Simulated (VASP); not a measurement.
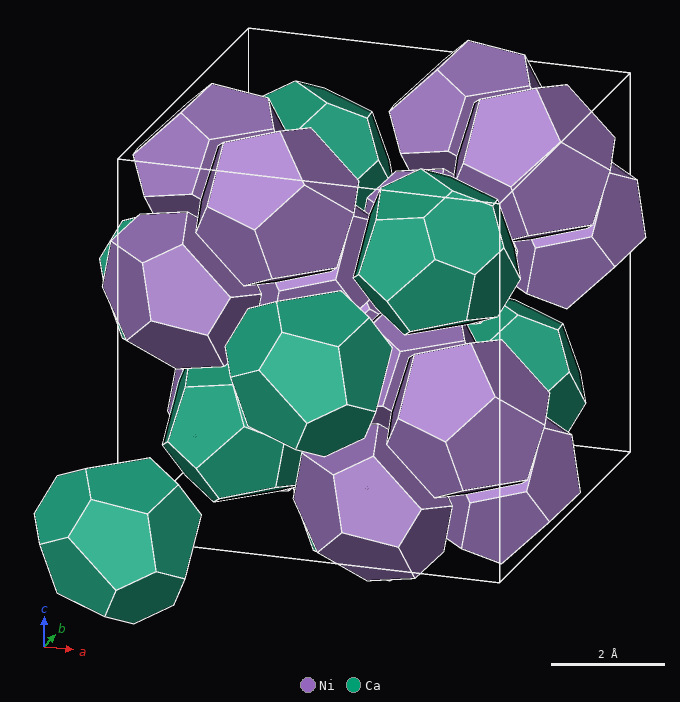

Computed Voronoi cells of the atoms in the unit cell of CaNi2 (space group Fd-3m (No. 227), a = 7.159 Å, b = 7.159 Å, c = 7.159 Å, α = 90.00°, β = 90.00°, γ = 90.00°), coloured by the element inside, shrunk a little to part them. Source: coordinates from a relaxation with VASP Kohn-Sham DFT of a periodic cell, RPBE with D4, VASP PAW PBE potentials, recommended in VASP 6.6.1.

| site | Wyckoff | x | y | z |
| --- | --- | --- | --- | --- |
| Ni | 16d | 0.3750 | 0.8750 | 0.1250 |
| Ca | 8a | 0.2500 | 0.2500 | 0.2500 |

What share of the volume falls to each element, and how large are the cells?

Ca: 17.5 Å³ per atom, 38 % of the volume; Ni: 14.2 Å³ per atom, 62 % of the volume. The partition uses no radii, so it reflects positions alone and not ionic sizes.

What shape is the cell of Ni?

A pentagonal dodecahedron: the site is icosahedrally coordinated (Frank–Kasper Z12); index ⟨0,0,12,0⟩, 12 faces.

Cost: the RPBE+D4 cell relaxation behind this (6 atoms in its input) took 9.8 min on one MPI rank of AMD EPYC 9R45 (Zen 5). Launch command: `mpirun -np 1 vasp_std > vasp.out`. The host was shared, so the time is rough.
